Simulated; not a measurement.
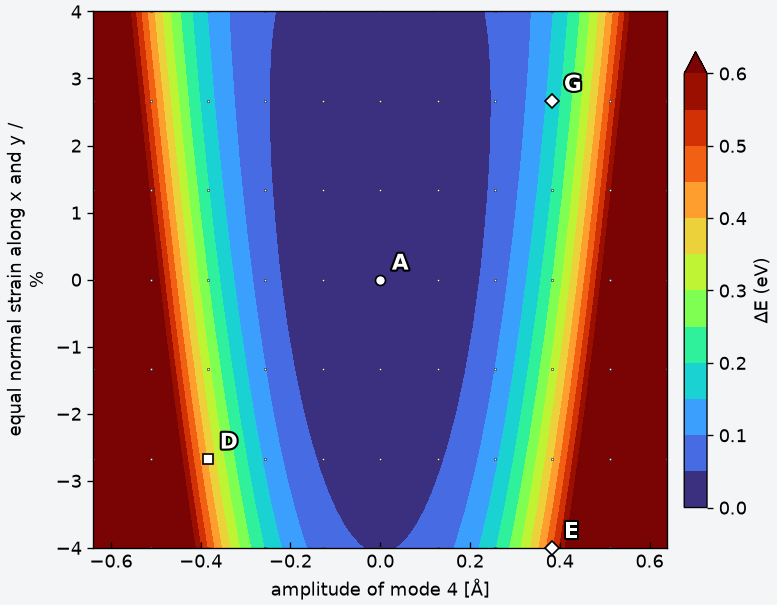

AgCl (Fm-3m, No. 225; 2 atoms in the cell). 
- The energy is mapped over a normal mode and a strain (zone-centre modes of the 2-atom cell of this scan) (x, y and z along the cube axes).
- First axis: amplitude of mode 4 (92 cm⁻¹), largest displacement in the unstrained cell. Second axis: equal normal strain along x and y.
- Nothing is relaxed (the pattern is fixed in fractional coordinates).
- The scan uses an 11 × 7 grid; 42 points were computed and 35 follow by symmetry.
- Points are written as (first, second).
- All energies are given in eV per cell relative to the lowest grid point.
- These are results of DFT PBE, scalar-relativistic, plane waves, PAW, not measurements. Settings: cutoff 420 eV, k-mesh 8×8×8, gaussian smearing 0.05 eV, no spin polarisation.

In the figure: filled contours, dots at the grid points, one colour for all values above the top of the scale, lettered points. Between grid points the surface is interpolated.

Is E the lowest point of the computed grid?

No. E lies 0.49 eV above the lowest grid point, which is at (0.000 Å, 0.00 %).

What kind of point is each of A, D: minimum, saddle, maximum or slope?

A: minimum; D: on a slope. (In these two coordinates alone; a stationary point may lie a little off the grid point.)

The run behind this (2 atoms in its input) needed 3.7 min of wall time on one thread of Arm Neoverse V1. The command was `dft run input.yaml --threads 1 --pin off --max-ram 2048MiB --backend cpu --events-out ev --progress --plain --runs-dir out`. The host was shared with other jobs. The program was a development build.
